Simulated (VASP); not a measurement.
```yaml
crystal:
  lattice:
    - [3.63738, 0.00000, 0.00000]
    - [0.00000, 3.63738, 0.00000]
    - [0.00000, 0.00000, 3.63738]
  atoms:
    - { symbol: Cu, position: [0.00000, 0.50000, 0.50000] }
    - { symbol: Cu, position: [0.50000, 0.00000, 0.50000] }
    - { symbol: Cu, position: [0.50000, 0.50000, 0.00000] }
    - { symbol: Al, position: [0.00000, 0.00000, 0.00000] }
```

Space group Pm-3m; a cell that goes back to a database of computed crystals (as listed there, or changed since), not necessarily the ambient phase.

Level of theory: Kohn-Sham DFT of a periodic cell, PBEsol, VASP PAW PBE potentials, recommended (VASP 6.6.1).

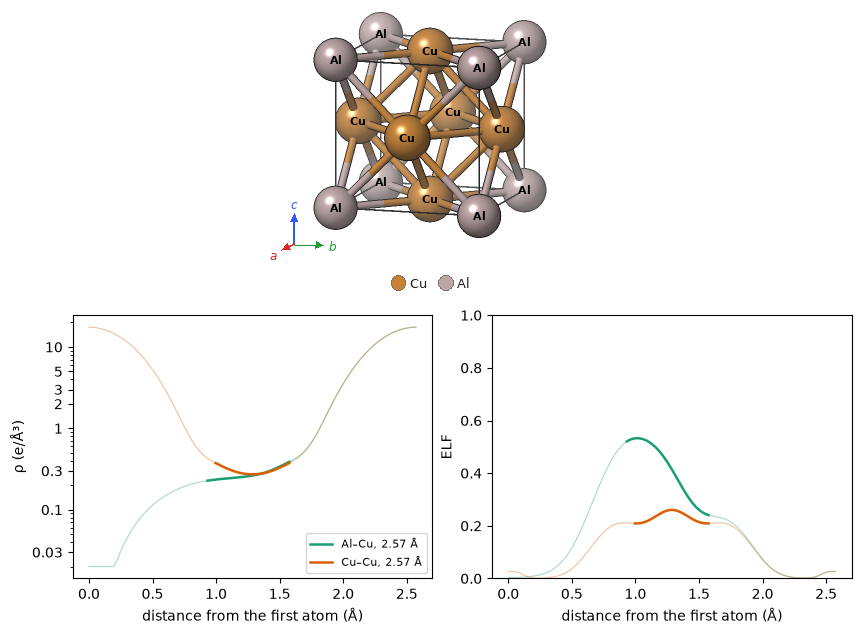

AlCu3. Valence pseudo-density and electron localisation function along straight lines between neighbouring atoms. Thin, pale parts lie inside the atomic spheres. The structure is drawn too.

In a PAW calculation such maps are meaningful between the atoms, not at the nuclei.

> What can be read from the curves?

Al–Cu (2.57 Å): the density is about 0.26 e/Å³ at the midpoint; the ELF is about 0.40 at the midpoint.
Cu–Cu (2.57 Å): ρ is about 0.27 e/Å³ halfway; the ELF is about 0.25 at the midpoint (no localised pair shows between them).

Cost: the PBEsol single point behind this (4 atoms in its input) needed 27 s on one MPI rank of Intel Xeon Platinum 8259CL (Skylake/Cascade Lake). Command: `mpirun -np 1 vasp_std > vasp.out`. The host was shared with other jobs, which can slow a run.
